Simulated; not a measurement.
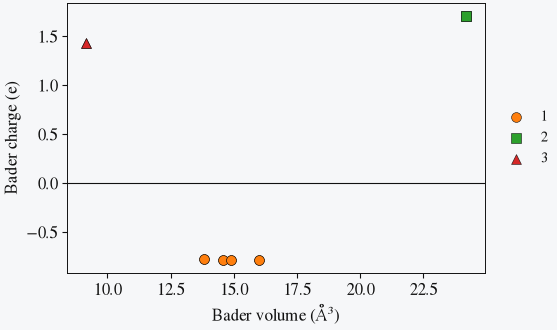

Bader charges of the atoms (positive: electrons lost), against the volumes of their basins.

Structure: BaZnF₄, space group Cmc2_1 (No. 36), 12 atoms in the cell.

DFT with PBEsol, PAW plane waves, no spin polarisation, 6×6×5 k mesh, 420 eV cutoff, Fermi-Dirac smearing of 0.084 eV.

**Which number is which element?**

1 is F; 2 is Ba; 3 is Zn. The Bader charges are Ba +1.71 e, Zn +1.43 e and F −0.79 e.

The run behind this (12 atoms in its input) took 2.8 min of wall time on one thread (processor not recorded). The program was a development build.
